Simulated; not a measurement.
Consider LuAl2.

Space group Fd-3m. The cell comes from a database of computed structures, not from a measurement.

```
CELL_PARAMETERS angstrom
7.71233 0.00000 0.00000
0.00000 7.71233 0.00000
0.00000 0.00000 7.71233
ATOMIC_POSITIONS crystal
Lu 0.00000 0.00000 0.00000
Lu 0.50000 0.50000 0.00000
Lu 0.50000 0.00000 0.50000
Lu 0.00000 0.50000 0.50000
Lu 0.25000 0.25000 0.25000
Lu 0.75000 0.75000 0.25000
Lu 0.75000 0.25000 0.75000
Lu 0.25000 0.75000 0.75000
Al 0.62500 0.12500 0.12500
Al 0.12500 0.62500 0.12500
Al 0.12500 0.12500 0.62500
Al 0.62500 0.62500 0.62500
Al 0.62500 0.37500 0.37500
Al 0.12500 0.87500 0.37500
Al 0.12500 0.37500 0.87500
Al 0.62500 0.87500 0.87500
Al 0.87500 0.12500 0.37500
Al 0.37500 0.62500 0.37500
Al 0.37500 0.12500 0.87500
Al 0.87500 0.62500 0.87500
Al 0.87500 0.37500 0.12500
Al 0.37500 0.87500 0.12500
Al 0.37500 0.37500 0.62500
Al 0.87500 0.87500 0.62500
```

Theory: DFT r2SCAN, scalar-relativistic, plane waves, PAW.

Question: Which states lie at the band edges, or at the Fermi level if it is a metal?

Answer: The calculation finds no gap at the Fermi level. The states at the Fermi level: Lu 5d (55 %) and Al 3p (35 %) by Löwdin projection on a minimal orbital set; in space Al about 55 % and Lu about 45 %.

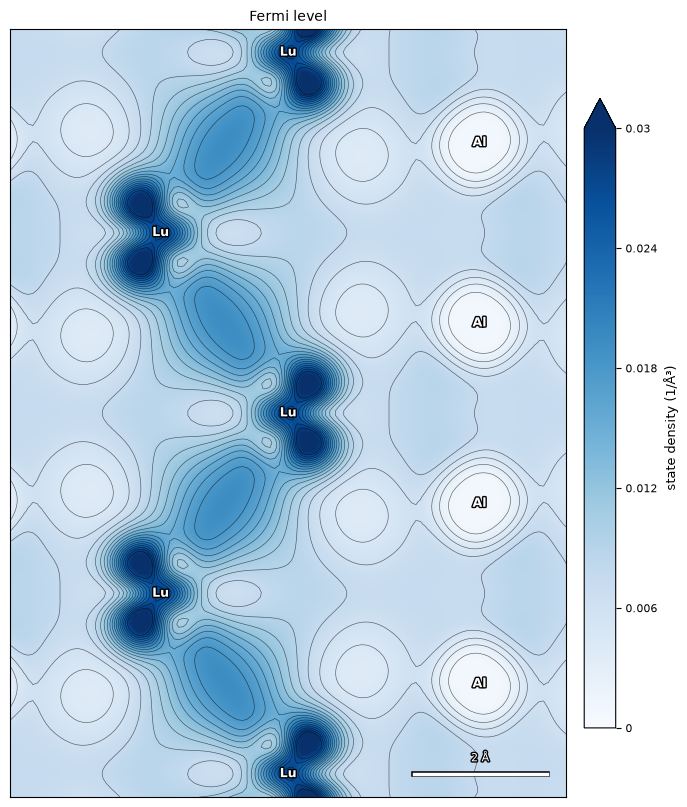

Computed densities of these states (window −0.25 to +0.25 eV about the Fermi level) on the (110) plane of the conventional cell.

In a PAW calculation such maps are meaningful between the atoms, not at the nuclei.

The run took 16 s on 2 threads of Arm Neoverse N1 (shared host), peak memory 0.7 GiB.
